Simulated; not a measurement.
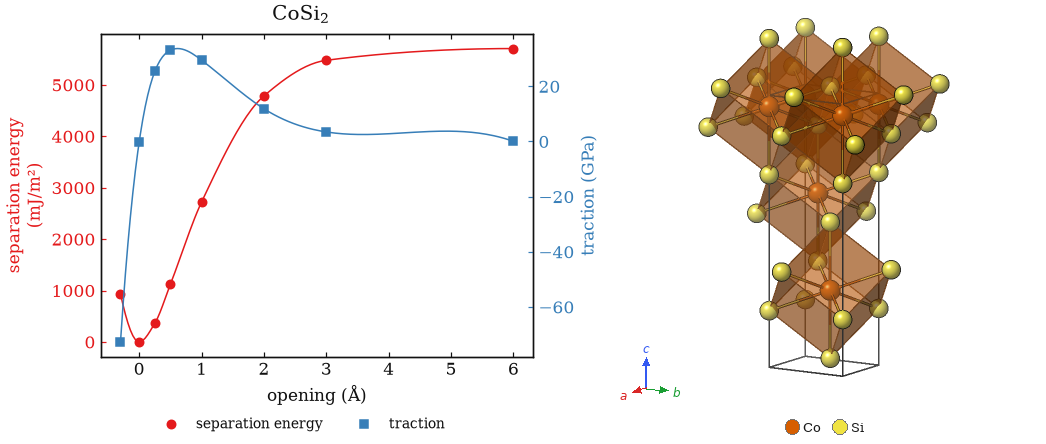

How it was computed, with an electronic-structure code: rigid opening of a crystal across a plane by lengthening cell vector c along the normal, one cut a cell, unrelaxed, by plane-wave density functional theory with PAW datasets, free energies less that of the undisturbed cell; scalar-relativistic. Level: PBEsol, no spin polarisation.

- wave cutoff: 420 eV
- k mesh: 14×14×5
- occupations: Gaussian
- smearing width: 0.15 eV
- k shift: (0, 0, 0) (mesh steps)
- start: relaxed
- height of the cut: 0 (fraction of cell vector c)

Structure:
```
CELL_PARAMETERS angstrom
2.65625 -2.65625 0.00000
2.65625 0.00000 -2.65625
5.31251 5.31251 5.31251
ATOMIC_POSITIONS crystal
Co 0.00000 0.00000 0.95835
Co 0.33333 0.33333 0.62502
Co 0.66667 0.66667 0.29168
Si 0.66667 0.66667 0.54168
Si 0.00000 0.00000 0.20835
Si 0.33333 0.33333 0.87502
Si 0.66667 0.66667 0.04168
Si 0.00000 0.00000 0.70835
Si 0.33333 0.33333 0.37502
```

**Figure.** Separation energy and traction against opening for CoSi₂, space group Fm-3m (No. 225). The cell is drawn beside the plot.

The energy rises on both sides of the starting structure, which is therefore the lowest of these points. The separation energy is 936.3 mJ/m² at opening −0.30 Å and 5706.8 mJ/m² at 6.00 Å; the lowest computed point is at opening 0.00 Å (0.0 mJ/m²), and no other minimum shows. The traction goes from −73 GPa at opening −0.30 Å to 0 GPa at 6.00 Å, not monotonically, with a high of 33 GPa at 0.50 Å. The greatest sampled traction is 33.1 GPa. The opening at greatest traction is 0.5 Å.

Limits of the calculation: no spin polarisation, a magnetic state may lie lower.

Cost: 8 of the runs behind this (PBEsol single point; inputs of 9 atoms) took 18 to 53 s of wall time each (median 35 s), on 2 threads of Arm Neoverse V1. Launch command: `dft run input.yaml --threads 2 --pin off --max-ram 5120MiB --backend cpu --events-out ev --progress --plain --runs-dir out`. The hosts were shared with other jobs. The program was a development build.
